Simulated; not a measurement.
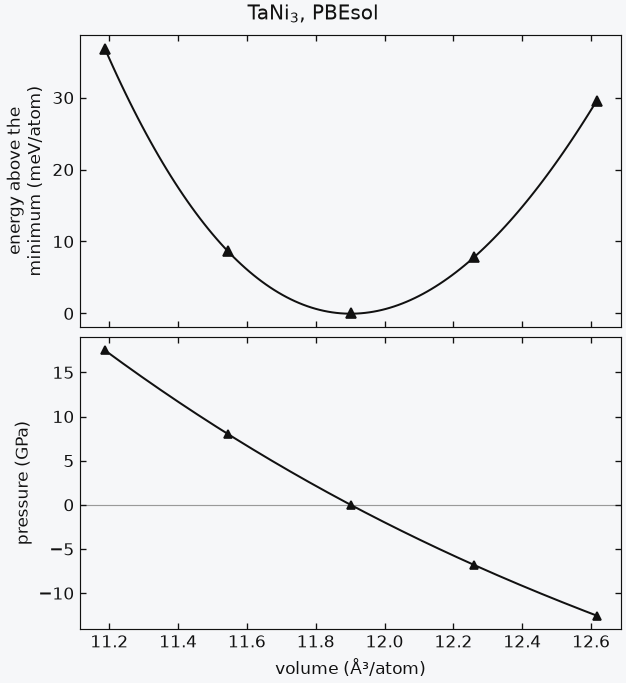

The plot gives the computed energy above the minimum and pressure against volume for TaNi₃, space group I4/mmm (No. 139).

Cell as given: a = 4.483 Å, b = 4.483 Å, c = 4.483 Å, α = 132.81°, β = 132.81°, γ = 68.95°; 4 atoms.

Calculation: third-order Birch-Murnaghan fit to density functional energies at scaled volumes of the given relaxed cell, shape and atoms relaxed at each volume (as far as symmetry leaves them free); energies count from the fitted minimum; plane waves with PAW datasets, Γ-centred k mesh. Level: PBEsol, no spin polarisation.

| setting | value |
| --- | --- |
| wave cutoff | 420 eV |
| k mesh | 16×16×16 |
| occupations | Gaussian |
| smearing width | 0.1 eV |

Question: What equilibrium volume and bulk modulus follow from the curve?

Answer: A third-order Birch–Murnaghan fit gives V0 = 11.90 Å³/atom, B0 = 246 GPa and B′ = 4.5.

Question: What does the pressure do across the range?

Answer: It falls from 17.51 GPa at volume 11.187 Å³/atom to −12.54 GPa at 12.616 Å³/atom, and changes sign near 11.90 Å³/atom.

Limits of the calculation: no spin polarisation, a magnetic state may lie lower.

The computed values:

```tsv
volume (Å³/atom)	energy above the minimum (meV/atom)	pressure (GPa)
11.187	36.8	17.51
11.544	8.7	8.04
11.901	0.0	0.01
12.259	7.8	-6.79
12.616	29.5	-12.54
```

Wall times with 4 atoms in the input, where recorded: PBEsol fixed-volume relaxation (4 runs), 87 s to 2.6 min each; PBEsol cell relaxation, 3.5 min. They ran on one thread of Arm Neoverse V1. Launch command: `dft run input.yaml --threads 1 --pin off --max-ram 2560MiB --backend cpu --events-out ev --progress --plain --runs-dir out`. Each time covers all that its run computed. The hosts were shared, so the times are rough. The program was a development build.
